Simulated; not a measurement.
A periodic structure is given below.

```xyz
8
Lattice="6.1676 0.0000 0.0000 0.0000 6.0873 0.0000 0.0000 0.0000 6.2187" Properties=species:S:1:pos:R:3 pbc="T T T"
Cd    3.0838    1.4913    4.6641
Cd    3.0838    4.5960    1.5547
Te    3.0838    4.4300    4.6641
Te    3.0838    1.6573    1.5547
Cd    0.0000    4.5349    4.6641
Cd    0.0000    1.5524    1.5547
Te    0.0000    1.3863    4.6641
Te    0.0000    4.7010    1.5547
```

**What does this file describe?**

Chemical formula CdTe. Space group Cmcm (No. 63), lattice base-centred orthorhombic. With Z = 4, the cell contains 4 Cd, 4 Te. The polyhedra are CdTe6 octahedra; they share corners and edges. About every Cd there are six Te in a distorted octahedral arrangement at 2.94 to 3.15 Å. The neighbours of Te are six Cd in a distorted octahedral arrangement at 2.94 to 3.15 Å. The bonds build a three-dimensional framework.

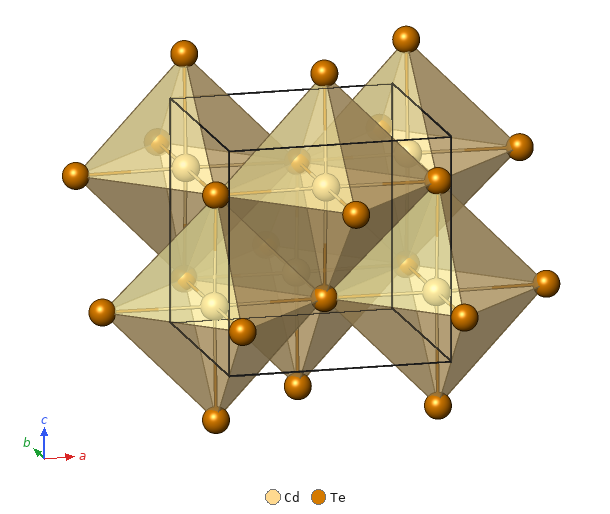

A polyhedral picture of a crystal structure, seen slightly off an axis. One conventional unit cell is framed, with atoms on its boundary repeated. Some atoms of the next cells are drawn as well.

It goes back to a structure listed in the Materials Project. The cell was then strained or its atoms displaced on purpose. The program was used for an electronic-structure calculation on it.

Timing: the PBEsol single point behind this (4 atoms in its input) took 30 s of wall time on one thread (processor not recorded). The program was a development build.
